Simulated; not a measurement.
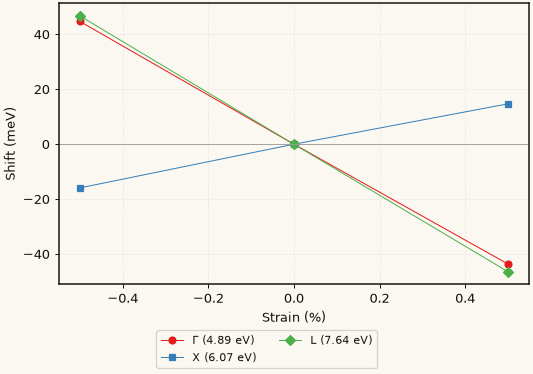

Shifts of the lowest conduction level at the points named, against the centre of the valence top at Γ (unstrained energies in the legend).

System: rocksalt RbCl, space group Fm-3m, 2 atoms in the primitive cell, in a cell relaxed beforehand; cubic a = 6.548 Å. Here all lengths are changed by ±0.5 %, and the atoms are carried along without relaxing. Computed with an electronic-structure code: PBEsol, all-electron LAPW, no spin polarisation, no spin-orbit coupling, 6×6×6 k mesh.

How fast does each conduction level move?

For each 1 % of strain: −88 meV at Γ, +31 meV at X and −93 meV at L. Over dlnV = 3 % that gives deformation potentials of −2.9 eV at Γ, +1.0 eV at X and −3.1 eV at L, against the valence top.

LDA, GGA and most meta-GGA functionals understate gaps.

Time and hardware: 3 timed runs behind this (inputs of 2 atoms) took 5.5 s of wall time each, on one thread of Arm Neoverse V1. The hosts were shared with other jobs. The program was a development build.
